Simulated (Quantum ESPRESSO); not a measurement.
Run report: CoO, density-of-states run (part 2 of 2)

CoO (R-3m, 2 atoms in the cell); Kohn-Sham DFT of a periodic cell, PBEint, PseudoDojo 0.4 SR PBE stringent, spin-polarised (Quantum ESPRESSO 7.5); cutoff 1414.99 eV, 6×6×6 k-mesh, methfessel-paxton of 0.136 eV, collinear spins. The structure derives from a Materials Project entry.

Geometry of the input (Å; fractional positions):
```
1.5055  0.8692  2.4399
-1.5055  0.8692  2.4399
0.0000  -1.7384  2.4399
Co 0.0000  0.0000  0.0000
O  0.5000  0.5000  0.5000
```

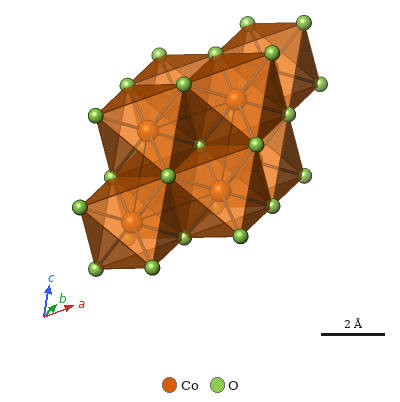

Fig. 1: The structure as given in the input (polyhedral view of the cell of the calculation, seen slightly off an axis; polyhedra are completed across the faces of the cell).

**What the program printed, continued**
```
   -82.4663 -45.8265 -45.8126 -45.8067  -5.1309   7.0299   9.6678   9.7155
    10.3970  11.1767  12.2558  12.2696  12.2935  19.9675  24.7161  26.2053
    29.6702  29.7814  41.2876  42.1571  44.5451

          k =-0.3317 0.7659-0.0682 (  2320 PWs)   bands (ev):

   -82.4654 -45.8318 -45.8183 -45.8081  -4.8681   7.1373   8.5042   9.0548
    10.9011  11.9160  12.1852  12.3131  12.3760  20.8070  23.7575  24.9727
    29.4926  30.8544  40.5822  41.8440  43.8929

          k =-0.3317 0.5745-0.0000 (  2313 PWs)   bands (ev):

   -82.4654 -45.8277 -45.8252 -45.8052  -4.7836   7.1273   7.7434   8.3894
    11.4495  11.8932  12.2391  12.3044  13.4990  22.5111  22.6851  23.9241
    28.9703  33.0944  37.2014  41.1323  42.8944

          k = 0.4975 0.2872-0.4093 (  2314 PWs)   bands (ev):

   -82.4651 -45.8352 -45.8164 -45.8106  -4.8621   7.1970   9.6772   9.7317
    10.1801  11.2680  11.7912  12.1081  12.1167  20.0364  23.8811  25.6884
    29.8463  29.9587  41.2190  44.1431  45.2031

          k =-0.0000 0.0000 0.2046 (  2313 PWs)   bands (ev):

   -82.4691 -45.8036 -45.8028 -45.8028  -5.8556   9.0369   9.4365   9.4365
    11.2223  11.2223  11.5967  12.5198  12.5198  16.6746  27.4631  30.9804
    30.9804  33.2863  34.7790  34.7790  38.9293

          k =-0.0000-0.1915 0.2729 (  2312 PWs)   bands (ev):

   -82.4679 -45.8170 -45.8053 -45.8035  -5.4711   7.6386   8.5883   9.2567
    11.3558  11.4000  12.1395  12.1468  13.7384  18.3780  25.9349  27.3099
    30.2585  33.1955  35.7331  37.1164  41.9009

          k =-0.0000 0.7659-0.0682 (  2318 PWs)   bands (ev):

   -82.4663 -45.8322 -45.8075 -45.8066  -4.9611   6.5276   8.1461   8.3193
    11.6627  11.6740  12.2491  12.9535  14.2041  20.1787  23.6800  25.8659
    28.4603  35.4883  36.6544  37.2831  42.1743

          k =-0.0000 0.5745-0.0000 (  2324 PWs)   bands (ev):

   -82.4661 -45.8358 -45.8089 -45.8053  -4.8725   6.3906   8.0303   8.3042
    11.5539  11.8592  12.2758  13.4891  13.6639  20.4350  23.2791  25.9137
    28.2326  34.2593  38.4720  38.7391  40.8786

          k =-0.0000 0.3830 0.0682 (  2317 PWs)   bands (ev):

   -82.4673 -45.8245 -45.8082 -45.8006  -5.3125   7.1946   8.8152   9.0783
    11.0913  11.5734  12.1202  12.6762  13.1936  19.1899  25.2361  26.9727
    29.2767  32.0171  38.3218  38.9816  42.4788

          k =-0.1658-0.0957 0.3411 (  2316 PWs)   bands (ev):

   -82.4672 -45.8191 -45.8085 -45.8067  -5.3015   7.1956   8.8052   9.0692
    11.0713  11.5742  12.1349  12.6890  13.2080  19.1852  25.2725  26.9111
    29.2281  31.9258  38.0999  38.9600  42.6291

          k =-0.1658 0.8617 0.0000 (  2319 PWs)   bands (ev):

   -82.4660 -45.8269 -45.8144 -45.8093  -4.9561   6.9206   8.3885   8.6057
    11.3952  11.6074  12.2867  12.3242  13.4630  20.8304  24.2000  24.7580
    28.6625  32.7514  37.9913  41.3602  42.6862

          k =-0.1658 0.6702 0.0682 (  2310 PWs)   bands (ev):

   -82.4654 -45.8310 -45.8182 -45.8092  -4.7806   7.0526   7.9279   8.2676
    11.5490  11.8254  12.1979  12.4795  13.2957  22.4689  22.6402  24.5133
    27.9149  34.7930  35.6207  42.7870  43.1304

          k =-0.1658 0.4787 0.1364 (  2319 PWs)   bands (ev):

   -82.4661 -45.8296 -45.8159 -45.8044  -4.9650   6.9230   8.4172   8.5926
    11.4077  11.6057  12.2901  12.2969  13.4494  20.8223  24.2709  24.7414
    28.7012  32.8060  37.9445  41.4899  42.5426

          k = 0.6633 0.3830-0.3411 (  2316 PWs)   bands (ev):

   -82.4654 -45.8302 -45.8144 -45.8141  -4.8623   7.1378   8.5321   9.0061
    10.9040  11.9145  12.2025  12.3250  12.3680  20.8026  23.7350  24.9903
    29.3625  30.9495  40.5339  41.9160  43.8388

          k = 0.6633 0.1915-0.2729 (  2311 PWs)   bands (ev):

   -82.4651 -45.8301 -45.8199 -45.8124  -4.7785   7.4863   8.3093   8.4187
    11.4335  11.6523  12.0682  12.1130  12.6144  21.5222  23.8764  24.5311
    27.7949  32.6845  38.0702  42.4476  44.4308

          k = 0.6633-0.0000-0.2046 (  2302 PWs)   bands (ev):

   -82.4654 -45.8306 -45.8213 -45.8062  -4.7835   7.0419   7.9285   8.2860
    11.5471  11.8216  12.2093  12.4764  13.2840  22.4595  22.6101  24.5862
    27.9172  34.7011  35.6879  43.0082  43.1335

          k = 0.4975 0.2872-0.2046 (  2322 PWs)   bands (ev):

   -82.4654 -45.8326 -45.8139 -45.8117  -4.8684   7.1468   8.5303   9.0123
    10.9153  11.9049  12.1851  12.3184  12.3687  20.7920  23.8378  24.9329
    29.3952  30.9589  40.5285  41.7769  43.9815

          k =-0.0000 0.0000 0.4093 (  2325 PWs)   bands (ev):

   -82.4672 -45.8238 -45.8056 -45.8056  -5.2141   6.8219   8.4034   8.4034
    11.6170  11.6170  12.0709  13.7920  13.7920  18.6172  24.3887  28.5135
    28.5135  33.8937  36.4369  36.4369  41.0503

          k =-0.0000 0.9574 0.0682 (  2325 PWs)   bands (ev):

   -82.4662 -45.8268 -45.8136 -45.8069  -4.9499   6.5485   8.1382   8.2789
    11.6548  11.6841  12.2672  12.9615  14.2072  20.1415  23.7905  25.7421
    28.3973  35.5519  36.6096  37.1973  42.1228

          k =-0.0000 0.7659 0.1364 (  2309 PWs)   bands (ev):

   -82.4654 -45.8271 -45.8207 -45.8110  -4.7747   7.1400   7.7517   8.3447
    11.4594  11.8820  12.2606  12.3061  13.5042  22.4323  22.7401  23.9386
    28.8487  33.2009  37.1117  41.0802  42.9894

          k = 0.8292 0.4787-0.2729 (  2327 PWs)   bands (ev):

   -82.4659 -45.8299 -45.8123 -45.8094  -4.8549   6.4045   7.9897   8.2917
    11.5401  11.8749  12.3091  13.5031  13.6688  20.3847  23.3333  25.8319
    28.1531  34.1835  38.2688  38.7942  41.0705

          k = 0.8292 0.2872-0.2046 (  2308 PWs)   bands (ev):

   -82.4653 -45.8250 -45.8215 -45.8125  -4.7716   7.0641   7.9202   8.2418
    11.5447  11.8287  12.2191  12.4898  13.2936  22.4027  22.6704  24.5269
    27.8515  34.7635  35.6593  42.9762  42.9785

          k = 0.0000 0.0000-0.6139 (  2330 PWs)   bands (ev):

   -82.4662 -45.8339 -45.8070 -45.8070  -4.8470   5.8830   8.0358   8.0358
    11.8254  11.8254  12.3954  14.2978  14.2978  19.0390  23.5826  27.4445
    27.4445  34.4859  38.5454  38.5454  39.3953

 ------ SPIN DOWN ----------

          k = 0.0000 0.0000 0.0000 (  2277 PWs)   bands (ev):

   -79.7992 -43.0491 -43.0491 -43.0471  -5.6035  11.5344  11.5344  11.5898
    13.1382  13.1382  13.1681  14.1142  14.1142  15.6048  30.6405  32.5992
    32.5992  32.7992  36.5596  36.5596  36.7081

          k = 0.0000-0.1915 0.0682 (  2305 PWs)   bands (ev):

   -79.7982 -43.0602 -43.0505 -43.0489  -5.3119   9.6997  10.7439  10.7918
    13.4203  13.4430  13.4904  14.9870  14.9882  17.2164  27.7629  31.5754
    31.7161  33.6538  35.4568  35.5966  39.2685

          k = 0.0000-0.3830 0.1364 (  2319 PWs)   bands (ev):

   -79.7961 -43.0828 -43.0534 -43.0520  -4.6564   7.3977   9.7924   9.8411
    13.8931  13.9152  14.0385  16.2543  16.2626  19.0945  24.9023  29.1132
    29.2238  34.4908  36.9396  37.1229  41.2736

          k = 0.0000 0.5745-0.2046 (  2320 PWs)   bands (ev):

   -79.7951 -43.0940 -43.0549 -43.0535  -4.2794   6.4254   9.4334   9.4827
    14.1376  14.1595  14.4565  16.8085  16.8232  19.3499  24.2524  27.9967
    28.1038  35.1699  39.0567  39.2433  39.5458

          k =-0.1658-0.0957 0.1364 (  2299 PWs)   bands (ev):

   -79.7978 -43.0592 -43.0534 -43.0519  -5.2299   9.3045  10.8858  10.9295
    12.8356  13.8987  13.9112  14.2317  14.8397  18.1131  28.2930  30.4923
    30.9326  31.0494  37.1349  40.0519  40.2051

          k =-0.1658-0.2872 0.2046 (  2320 PWs)   bands (ev):

   -79.7961 -43.0761 -43.0567 -43.0555  -4.7321   7.9498   9.8720  10.2435
    13.0702  14.1305  14.2301  15.1221  15.7106  19.9127  25.7364  27.5894
    29.8954  32.4034  38.5704  39.6771  42.9865

          k =-0.1658 0.6702-0.1364 (  2322 PWs)   bands (ev):

   -79.7947 -43.0894 -43.0612 -43.0566  -4.2708   6.9553   9.1460   9.6385
    13.7223  14.2206  14.4252  16.1087  16.2409  20.9073  23.9865  26.4237
    28.8218  34.6380  38.8623  39.3077  41.3258

          k =-0.1658 0.4787-0.0682 (  2315 PWs)   bands (ev):

   -79.7951 -43.0857 -43.0627 -43.0539  -4.3736   7.1645   9.2678   9.5777
    13.9259  14.0955  14.3072  15.4943  16.7790  20.6672  24.3841  26.3496
    29.1068  36.0082  37.1038  37.7823  42.3633

          k =-0.1658 0.2872 0.0000 (  2307 PWs)   bands (ev):

   -79.7968 -43.0708 -43.0575 -43.0502  -4.9137   8.3991  10.0631  10.1122
    13.5153  13.9210  14.0380  14.6426  16.2230  18.9870  26.3555  27.9191
    31.0546  33.7400  36.1874  37.7377  42.4334

          k =-0.3317-0.1915 0.2729 (  2320 PWs)   bands (ev):

   -79.7951 -43.0799 -43.0620 -43.0605  -4.5297   7.7540  10.3525  10.4064
    12.2407  14.4300  14.4321  14.4721  15.2181  20.7969  25.2716  26.7941
    30.2208  30.3325  41.8684  42.8936  44.6118

          k =-0.3317 0.7659-0.0682 (  2320 PWs)   bands (ev):

   -79.7940 -43.0858 -43.0686 -43.0620  -4.2438   7.6810   9.2846  10.0420
    12.7459  14.3600  14.4462  15.1474  15.3413  21.5434  24.2789  25.5723
    30.0720  31.4264  40.8615  42.4881  44.3590

          k =-0.3317 0.5745-0.0000 (  2313 PWs)   bands (ev):

   -79.7941 -43.0794 -43.0782 -43.0587  -4.1634   7.8269   8.3200   9.6504
    13.6657  14.1537  14.4278  15.1848  16.2123  23.0591  23.4411  24.4080
    29.5625  33.6086  37.4498  41.6257  43.4583

          k = 0.4975 0.2872-0.4093 (  2314 PWs)   bands (ev):

   -79.7937 -43.0900 -43.0663 -43.0647  -4.2256   7.6273  10.2387  10.2983
    11.9577  14.4273  14.4305  14.5946  15.0727  20.7919  24.3613  26.3648
    30.4419  30.5564  42.0215  44.2970  45.4850

          k =-0.0000 0.0000 0.2046 (  2313 PWs)   bands (ev):

   -79.7981 -43.0588 -43.0507 -43.0507  -5.3069   9.7486  10.7363  10.7363
    13.4241  13.4241  13.4896  14.9932  14.9932  17.2320  27.8527  31.5533
    31.5533  33.6343  35.4521  35.4521  39.4604

          k =-0.0000-0.1915 0.2729 (  2312 PWs)   bands (ev):

   -79.7967 -43.0705 -43.0573 -43.0515  -4.9054   8.4086  10.0235  10.1270
    13.5036  13.9087  14.0601  14.6447  16.2340  18.9882  26.3899  27.9225
    30.9415  33.6156  36.1338  37.7177  42.5647

          k =-0.0000 0.7659-0.0682 (  2318 PWs)   bands (ev):

   -79.7950 -43.0858 -43.0619 -43.0551  -4.3673   7.1598   9.3018   9.5346
    13.9141  14.0926  14.3338  15.4912  16.7922  20.6635  24.3582  26.3950
    29.0126  35.8691  37.1769  37.7946  42.5766

          k =-0.0000 0.5745-0.0000 (  2324 PWs)   bands (ev):

   -79.7947 -43.0891 -43.0603 -43.0577  -4.2712   6.9647   9.1713   9.5967
    13.7545  14.2087  14.4008  16.1066  16.2472  20.9078  24.0269  26.4228
    28.7412  34.7815  38.9745  39.1784  41.1854

          k =-0.0000 0.3830 0.0682 (  2317 PWs)   bands (ev):

   -79.7961 -43.0758 -43.0569 -43.0552  -4.7352   7.9598   9.9007  10.2017
    13.0862  14.1192  14.2262  15.1205  15.7098  19.9145  25.7910  27.5542
    29.8060  32.5562  38.6920  39.6153  42.9086

          k =-0.1658-0.0957 0.3411 (  2316 PWs)   bands (ev):

   -79.7960 -43.0754 -43.0572 -43.0565  -4.7238   7.9683   9.8823  10.1885
    13.0690  14.1332  14.2348  15.1261  15.7230  19.9103  25.8315  27.4894
    29.7601  32.4692  38.4841  39.5898  43.0507

          k =-0.1658 0.8617 0.0000 (  2319 PWs)   bands (ev):

   -79.7947 -43.0818 -43.0668 -43.0590  -4.3512   7.6001   9.3377   9.6142
    13.3504  14.3069  14.4018  14.9490  16.1512  21.5052  24.8035  25.2945
    29.2549  33.2211  38.4711  41.7306  43.2074

          k =-0.1658 0.6702 0.0682 (  2310 PWs)   bands (ev):

   -79.7940 -43.0835 -43.0718 -43.0613  -4.1602   7.6493   8.6944   9.4309
    13.8769  13.9572  14.4183  15.3137  16.0343  22.9634  23.4517  25.0351
    28.4712  35.2154  36.0822  43.1985  43.5610

          k =-0.1658 0.4787 0.1364 (  2319 PWs)   bands (ev):

   -79.7947 -43.0818 -43.0670 -43.0581  -4.3605   7.6014   9.3258   9.6459
    13.3588  14.2736  14.4106  14.9471  16.1398  21.4995  24.8715  25.2784
    29.2929  33.2743  38.4163  41.8539  43.0599

          k = 0.6633 0.3830-0.3411 (  2316 PWs)   bands (ev):

   -79.7940 -43.0857 -43.0676 -43.0636  -4.2378   7.6835   9.3175   9.9829
    12.7557  14.3697  14.4467  15.1472  15.3464  21.5404  24.2541  25.5943
    29.9400  31.5223  40.8180  42.5705  44.2974

          k = 0.6633 0.1915-0.2729 (  2311 PWs)   bands (ev):

   -79.7937 -43.0839 -43.0717 -43.0657  -4.1461   7.9897   9.0810   9.3138
    13.2412  14.2476  14.4299  14.9382  15.5368  22.3068  24.3677  25.1197
    28.3870  33.2110  38.3912  43.2285  45.1423

          k = 0.6633-0.0000-0.2046 (  2302 PWs)   bands (ev):

   -79.7941 -43.0838 -43.0719 -43.0606  -4.1633   7.6375   8.6968   9.4520
    13.8792  13.9302  14.4400  15.3154  16.0244  22.9435  23.4275  25.1107
    28.4737  35.1228  36.1496  43.4353  43.5614

          k = 0.4975 0.2872-0.2046 (  2322 PWs)   bands (ev):

   -79.7940 -43.0856 -43.0674 -43.0635  -4.2441   7.6906   9.3152   9.9899
    12.7646  14.3561  14.4326  15.1501  15.3421  21.5279  24.3600  25.5370
    29.9735  31.5289  40.7996  42.4018  44.4593

          k =-0.0000 0.0000 0.4093 (  2325 PWs)   bands (ev):

   -79.7960 -43.0820 -43.0539 -43.0539  -4.6397   7.4343   9.7748   9.7748
    13.9133  13.9133  14.0384  16.2700  16.2700  19.0811  25.0003  29.0422
    29.0422  34.3965  36.9808  36.9808  41.3868

          k =-0.0000 0.9574 0.0682 (  2325 PWs)   bands (ev):

   -79.7949 -43.0852 -43.0633 -43.0554  -4.3556   7.1867   9.2539   9.5230
    13.9296  14.1009  14.3307  15.5012  16.7961  20.6280  24.4759  26.2669
    28.9495  35.9324  37.1395  37.7030  42.5393

          k =-0.0000 0.7659 0.1364 (  2309 PWs)   bands (ev):

   -79.7940 -43.0790 -43.0781 -43.0601  -4.1541   7.8416   8.3280   9.5974
    13.6983  14.1539  14.4151  15.1886  16.2206  22.9702  23.5099  24.4248
    29.4391  33.7145  37.3601  41.5770  43.5474

          k = 0.8292 0.4787-0.2729 (  2327 PWs)   bands (ev):

   -79.7946 -43.0888 -43.0617 -43.0582  -4.2528   6.9828   9.1267   9.5794
    13.7428  14.2338  14.4298  16.1185  16.2512  20.8547  24.0906  26.3371
    28.6619  34.7089  38.7685  39.2392  41.3781

          k = 0.8292 0.2872-0.2046 (  2308 PWs)   bands (ev):

   -79.7939 -43.0832 -43.0722 -43.0620  -4.1508   7.6641   8.6852   9.4013
    13.8893  13.9566  14.4298  15.3195  16.0349  22.8895  23.4949  25.0475
    28.4055  35.1858  36.1239  43.3899  43.3974

          k = 0.0000 0.0000-0.6139 (  2330 PWs)   bands (ev):

   -79.7949 -43.0936 -43.0555 -43.0555  -4.2554   6.4541   9.4118   9.4118
    14.1676  14.1676  14.4713  16.8310  16.8310  19.2885  24.3721  27.9048
    27.9048  35.0526  39.1000  39.1000  39.6758

     the Fermi energy is    14.2727 ev

!    total energy              =    -340.45196519 Ry
     estimated scf accuracy    <          4.1E-13 Ry
     smearing contrib. (-TS)   =      -0.00005077 Ry
     internal energy E=F+TS    =    -340.45191442 Ry

     The total energy is F=E-TS. E is the sum of the following terms:
     one-electron contribution =    -155.42657517 Ry
     hartree contribution      =      92.51263864 Ry
     xc contribution           =     -64.19461861 Ry
     ewald contribution        =    -213.34335928 Ry

     total magnetization       =     2.93 Bohr mag/cell
     absolute magnetization    =     2.95 Bohr mag/cell

     convergence has been achieved in  19 iterations

     Forces acting on atoms (cartesian axes, Ry/au):

     atom    1 type  1   force =     0.00000000   -0.00000000   -0.00000000
     atom    2 type  2   force =     0.00000000   -0.00000000   -0.00000000

     Total force =     0.000000     Total SCF correction =     0.000000

     Computing stress (Cartesian axis) and pressure

          total   stress  (Ry/bohr**3)                   (kbar)     P=      -73.05
  -0.00048526   0.00000000   0.00000000          -71.38        0.00        0.00
  -0.00000000  -0.00048526   0.00000000           -0.00      -71.38        0.00
  -0.00000000   0.00000000  -0.00051917           -0.00        0.00      -76.37

=------------------------------------------------------------------------------=
   JOB DONE.
=------------------------------------------------------------------------------=
```

**File dos.out**
```
This program is part of the open-source Quantum ESPRESSO suite
     for quantum simulation of materials; please cite
         "P. Giannozzi et al., J. Phys.:Condens. Matter 21 395502 (2009);
         "P. Giannozzi et al., J. Phys.:Condens. Matter 29 465901 (2017);
         "P. Giannozzi et al., J. Chem. Phys. 152 154105 (2020);
          URL
     in publications or presentations arising from this work. More details at

     ./tmp/pwscf.save/

     WARNING: libxc functional with ID   60 depends
      on external parameters: check the user_guide of
      QE if you need to modify them or to check their
      default values.

     WARNING: libxc functional with ID   62 depends
      on external parameters: check the user_guide of
      QE if you need to modify them or to check their
      default values.

     IMPORTANT: XC functional enforced from input :
     Exchange-correlation= XC-000I-000I-060L-062L-000I-000I
                           (   0   0  60  62   0   0   0)
     Any further DFT definition will be discarded
     Please, verify this is what you really want

     G-vector sticks info
     --------------------
     sticks:   dense  smooth     PW     G-vecs:    dense   smooth      PW
     Sum         925     925    287                18509    18509    3179

     Using Slab Decomposition

     Optimized tetrahedron method used

     [opt_tetra]  Optimized tetrahedron method is used.

=------------------------------------------------------------------------------=
   JOB DONE.
=------------------------------------------------------------------------------=
```

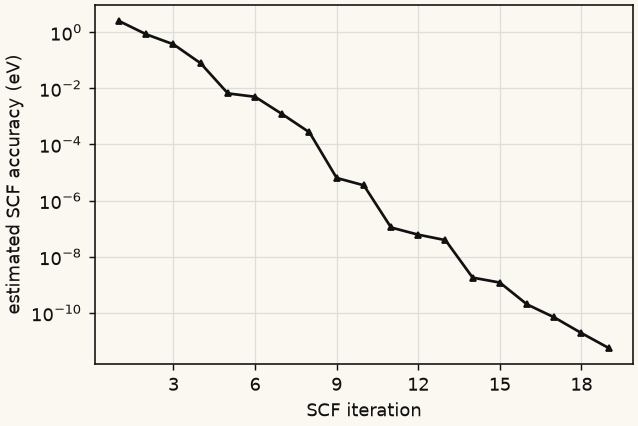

Fig. 2: Convergence of the self-consistent field: estimated SCF accuracy against the iteration. The field takes 19 iterations in all.

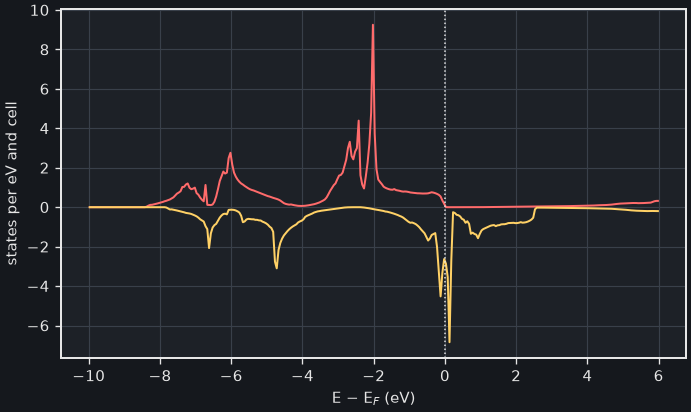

Fig. 3: Density of states from the levels on the mesh of the run, whose fine structure reflects that mesh, with energies from the Fermi level of the run (spin down drawn downwards). At the top of the window the curve may fall because the computed bands end.

The Quantum ESPRESSO run behind this (2 atoms in its input) needed 2 min on one thread of Arm Neoverse V2. The host was shared, so the time is rough.
